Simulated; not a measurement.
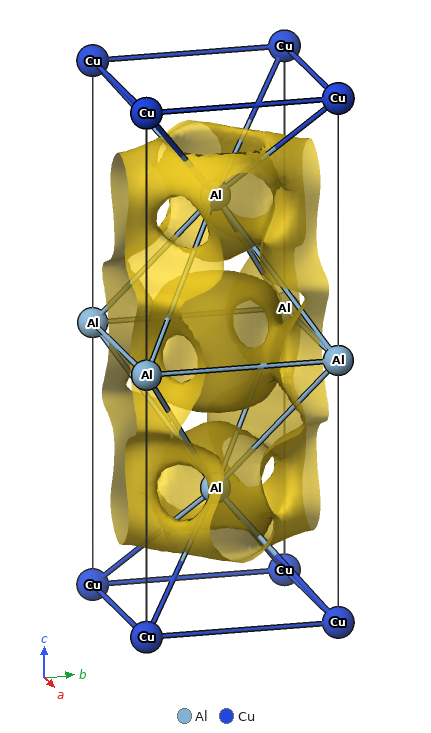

*Al₃Cu. Isosurface of the electron localisation function at 0.55 (yellow), seen slightly off an axis. Core shells and regions of very low density are left out. Sticks mark near contacts.*

Space group P4/mmm; a cell that goes back to a database of computed crystals (as listed there, or changed since), not necessarily the ambient phase; computed without spin polarisation.

Theory: DFT PBEsol, scalar-relativistic, plane waves, PAW.

In a PAW calculation such maps are meaningful between the atoms, not at the nuclei.

**Describe the localisation domains.**

The ELF exceeds this value in sheets that run through the cell in two directions, counted in one cell of 4 atoms. Regions shared between cells count once.

Values along some short contacts:
Al–Cu (2.58 Å): the ELF is about 0.45 at the midpoint. Al–Al (2.78 Å): the ELF peaks at about 0.70 between the atoms.

**Does the calculation make it a metal, or give it a gap?**

It is metallic or semimetallic at this level of theory: no gap opens.

The PBEsol single point behind this (4 atoms in its input) took 45 s of wall time on one thread of Arm Neoverse N1, with a peak memory of 0.48 GiB. Launch command: `dft run input.yaml --threads 1 --pin off --max-ram 2560MiB --backend cpu --events-out ev --progress --plain --runs-dir out`. The host was shared with other jobs. The program was a development build.
